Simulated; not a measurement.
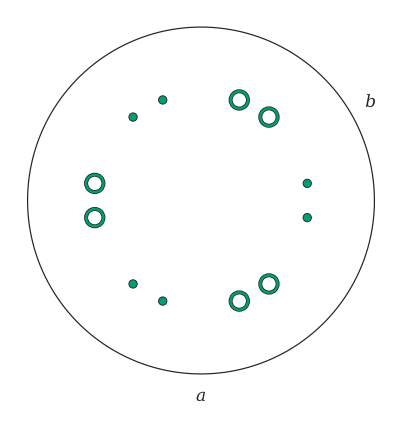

Stereographic projection: filled dots lie in the upper hemisphere, open rings in the lower. The c axis points at the viewer. The poles are all faces of one general form. Computed from the symmetry operations of a computed or model structure of composition C.

Question: Identify the point group and its elements.

Answer: -3m (D3d), order 12, trigonal system: one threefold axis, three twofold axes, three mirror planes, an inversion centre.

Question: Can such a crystal be piezoelectric, pyroelectric or chiral?

Answer: It is centrosymmetric, so neither piezoelectric nor pyroelectric; it is not chiral.

Timing: a run of the PBE single point behind this needed 3.3 s of wall time on 4 threads of Intel Xeon Platinum 8581C (Emerald Rapids). Shared host; development build.
